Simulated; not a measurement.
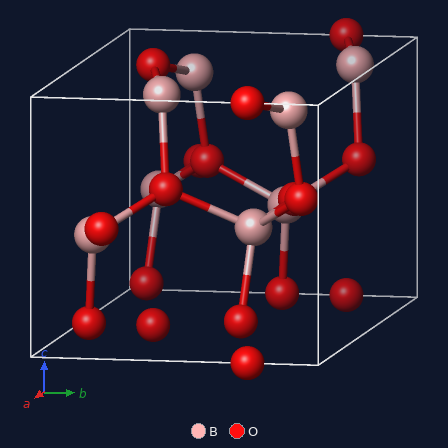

System: B₂O₃, space group Cmc2_1 (No. 36). The picture shows the conventional cell.

Structure:
```
CELL_PARAMETERS angstrom
3.88391 -2.28847 0.00000
3.88391 2.28847 0.00000
0.00000 0.00000 4.09738
ATOMIC_POSITIONS crystal
B 0.99429 0.67533 0.56767
B 0.00571 0.32467 0.06767
B 0.67533 0.99429 0.06767
B 0.32467 0.00571 0.56767
O 0.24615 0.75385 0.49919
O 0.75385 0.24615 0.99919
O 0.07846 0.33939 0.41903
O 0.92154 0.66061 0.91903
O 0.33939 0.07846 0.91903
O 0.66061 0.92154 0.41903
```

How it was computed, with an electronic-structure code: optical phonons of an insulator on the approach to the zone centre along x, y and z with the field of polar modes, imaginary frequencies are negative; plane waves with PAW datasets. Level: LDA, no spin polarisation.

```tsv
setting	value
wave cutoff	420 eV
k mesh	6×6×6
occupations	fixed
pressure	0 GPa
```

Predict the polar optical modes, transverse and longitudinal, for each direction of approach to the zone centre.

Along x the polar lines lie at 516.5, 587.2, 798.8, 874.1, 895.1, 1083.8, 1123.9, 1197.4, 1539.2 cm⁻¹; along y the polar lines lie at 516.5, 705.1, 798.8, 887.3, 895.1, 1006.2, 1093.7, 1197.4, 1240.0, 1267.0 cm⁻¹; along z the polar lines lie at 587.2, 705.1, 874.1, 887.3, 1006.2, 1123.9, 1139.2, 1267.0, 1286.6 cm⁻¹ (lines above 2 % of the strongest).

| at | frequency (cm⁻¹) | dipole strength ((D/Å)²/amu) |
| --- | --- | --- |
| x | 284.8 | 0.013 |
| x | 292.4 | 0.258 |
| x | 326.5 | 0.379 |
| x | 379.1 | 0 |
| x | 445.9 | 0.03 |
| x | 516.5 | 2.75 |
| x | 550.0 | 0 |
| x | 582.7 | 0.076 |
| x | 587.2 | 5.19 |
| x | 675.0 | 0 |
| x | 714.2 | 1.45 |
| x | 729.4 | 1.32 |
| x | 798.8 | 3.95 |
| x | 830.1 | 0 |
| x | 832.8 | 0.002 |
| x | 874.1 | 64 |
| x | 876.5 | 0 |
| x | 895.1 | 63.1 |
| x | 920.4 | 1.78 |
| x | 922.9 | 0.266 |
| x | 969.7 | 0 |
| x | 1058.4 | 0.053 |
| x | 1083.8 | 7.76 |
| x | 1123.9 | 3.67 |
| x | 1197.4 | 4.77 |
| x | 1267.1 | 0 |
| x | 1539.2 | 97.7 |
| y | 284.8 | 0.013 |
| y | 294.4 | 0.055 |
| y | 326.5 | 0.379 |
| y | 379.1 | 0 |
| y | 446.1 | 0.005 |
| y | 516.5 | 2.75 |
| y | 550.0 | 0 |
| y | 581.0 | 0.571 |
| y | 603.7 | 0.736 |
| y | 675.0 | 0 |
| y | 705.1 | 9.8 |
| y | 714.2 | 1.45 |
| y | 798.8 | 3.95 |
| y | 830.1 | 0 |
| y | 832.7 | 0.032 |
| y | 876.5 | 0 |
| y | 887.3 | 18.5 |
| y | 895.1 | 63.1 |
| y | 922.6 | 0.007 |
| y | 969.7 | 0 |
| y | 1006.2 | 26.9 |
| y | 1058.0 | 0.143 |
| y | 1093.7 | 8.68 |
| y | 1197.4 | 4.77 |
| y | 1240.0 | 63.8 |
| y | 1267.0 | 52.9 |
| y | 1267.1 | 0 |
| z | 284.9 | 0.003 |
| z | 292.4 | 0.258 |
| z | 329.1 | 0.079 |
| z | 379.1 | 0 |
| z | 445.9 | 0.03 |
| z | 527.4 | 0.487 |
(the first 60 of 81 rows)

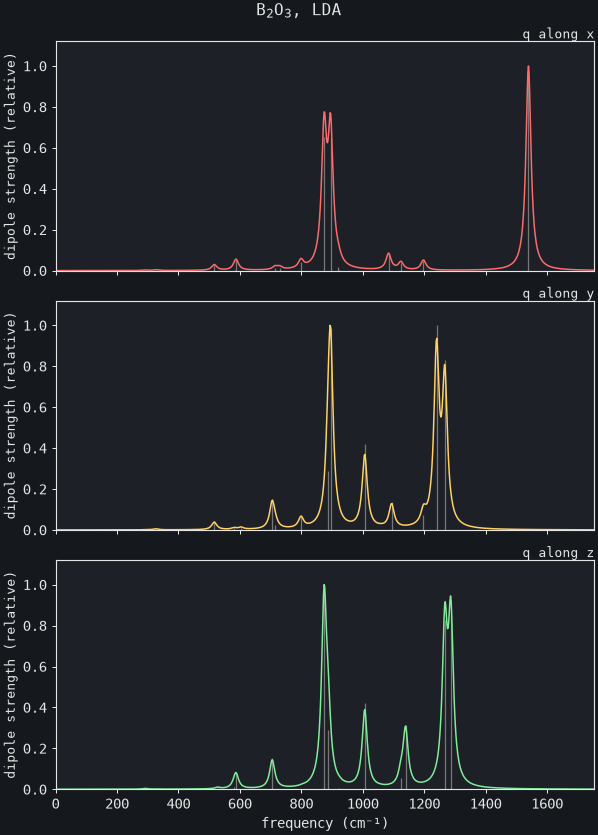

Lines are broadened by Lorentzians of 20 cm⁻¹ full width; each panel is scaled to its strongest line.

Timing: the LDA phonon run behind this took 6 min (wall time) on 2 threads of Intel Xeon at 2.5 GHz (Skylake/Cascade Lake), with a peak memory of 1.3 GiB. The command was `dft run input.yaml --threads 2 --pin off --max-ram 6144MiB --backend cpu --events-out ev --progress --plain --runs-dir out`. The host was shared, and the program was a development build.
